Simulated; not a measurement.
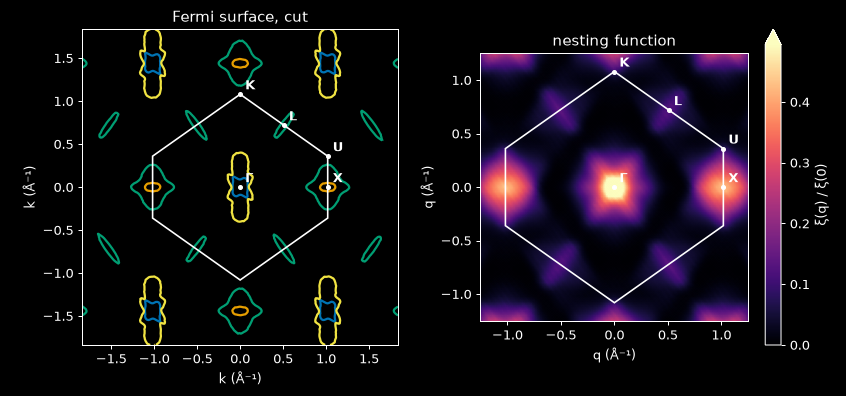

LiGa (space group Fd-3m, No. 227): a cut of the Fermi surface and the nesting function ξ(q) = Σ δ(ε_k) δ(ε_k+q) over all sheets (each δ a Gaussian as wide as the level changes between mesh points, at least 0.03 eV; heights depend on it), both in the plane through Γ, X and L.

Theory: DFT PBE, scalar-relativistic, plane waves, PAW; levels and slopes on a dense k mesh at the converged density. No spin polarisation. The levels come from a k mesh of 34×34×34 points. The geometry was not relaxed.

> Where does the nesting function have its highest maximum apart from q = 0?

The highest maximum lies at X, at q = (0.00, −0.50, −0.50) in units of the primitive reciprocal vectors. It reaches 0.45 of the value at q = 0, against a mean of 0.04. A peak of ξ alone doesn't prove an instability there.

Semilocal functionals overstate band overlaps, so a small overlap like this can be a small gap in truth. Necks and pockets thinner than about two mesh steps aren't resolved, so separate pockets may in truth be joined.

Run time: the run behind this (4 atoms in its input) took 47 s of wall time on one thread of Arm Neoverse V2. Command: `dft run input.yaml --threads 1 --pin off --max-ram 3072MiB --backend cpu --events-out ev --progress --plain --runs-dir out`. The host was shared, and the program was a development build.
